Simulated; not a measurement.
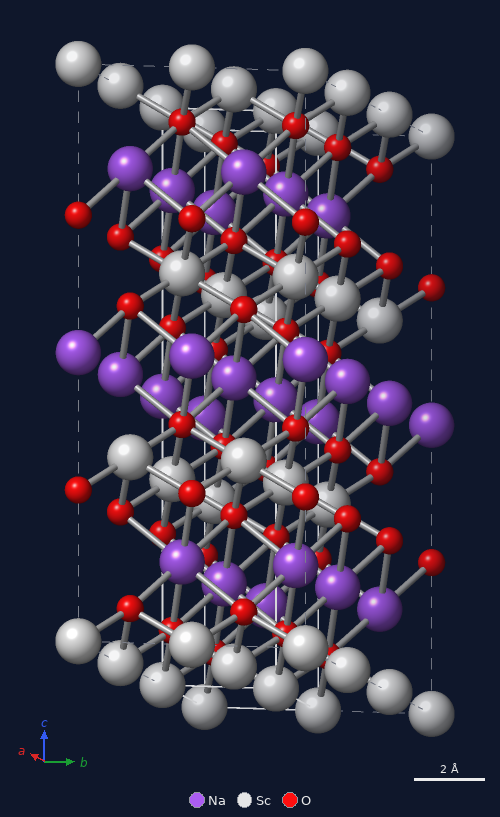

Shown here is a ball-and-stick view of the crystal, taken from a general direction. The drawing covers 3×2×1 cells, and the solid lines enclose one conventional unit cell.

NaScO2, space group R-3m (No. 166), a = 3.29 Å, b = 3.29 Å, c = 16.92 Å, α = 90.00°, β = 90.00°, γ = 120.00°.

Method: DFT PBE, scalar-relativistic, plane waves, PAW; a basis cut at 420 eV, k-points about 0.25 Å⁻¹ apart, Gaussian smearing of 0.02 eV, no spin polarisation.

Does it come out as a metal, or with a gap?

An insulator at this level, with a gap of 3.54 eV on the k-mesh (the true edges may lie between mesh points, so the gap can be somewhat smaller).

How far is the cell from zero pressure?

The computed pressure is -12.7 GPa (stretched: it would shrink).

It derives from a structure as deposited in the Crystallography Open Database. The cell was then strained or its atoms displaced on purpose. An electronic-structure calculation with the program was run on it.

At this level of theory the cell isn't at rest (stretched, at -13 GPa and forces up to 1.4 eV/Å), so its distances can differ from those at equilibrium, the more so the softer the solid.

The PBE single point behind this (4 atoms in its input) took 4.8 s of wall time on one thread (processor not recorded). Launch command: `dft run input.yaml --threads 1 --pin off --max-ram 1331MiB --backend cpu --events-out ev --progress --plain --runs-dir out`. The program was a development build.
